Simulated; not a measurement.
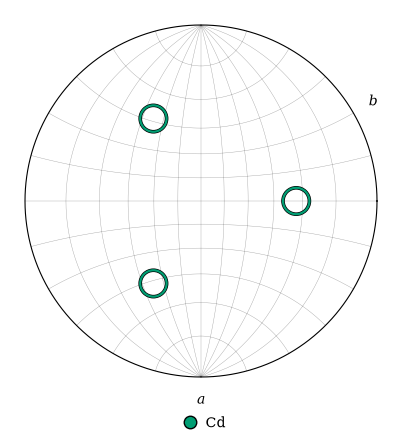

Directions from one chlorine atom at (0, 0, 3/4) to its bonded neighbours, in stereographic projection down c (filled: above the plane of the page or in it, open: below). Crystal: CdCl2, a calculation's input that goes back to an entry of the Crystallography Open Database (an earlier step may have relaxed or displaced it). The drawing is computed from the coordinates (standard cell, symmetry found to 0.002 Å).

Neighbours are counted up to 3.00 Å for Cd.

```
Cd Cl
1.0
     3.85346    0.00000    0.00000
    -1.92673    3.33719    0.00000
     0.00000    0.00000   17.45763
Cd Cl
3 6
Cartesian
  0.0000 0.0000 0.0000
  1.9267 1.1124 5.8192
  0.0000 2.2248 11.6384
  0.0000 0.0000 13.0932
  0.0000 2.2248 16.0028
  1.9267 1.1124 1.4548
  0.0000 0.0000 4.3644
  0.0000 2.2248 7.2740
  1.9267 1.1124 10.1836
```

> How many neighbours are there, and at what angles?

3: 3 Cd at 2.66 Å. Angles between bonds: 93° (3×).

> What is the site's symmetry in the crystal?

Point group 3m (C3v), order 6: one threefold axis, three mirror planes. In No. 166, R-3m, hexagonal axes this is Wyckoff position 6c.

Cost: the LDA single point behind this (3 atoms in its input) took 4 s of wall time on one thread (processor not recorded). The program was a development build.
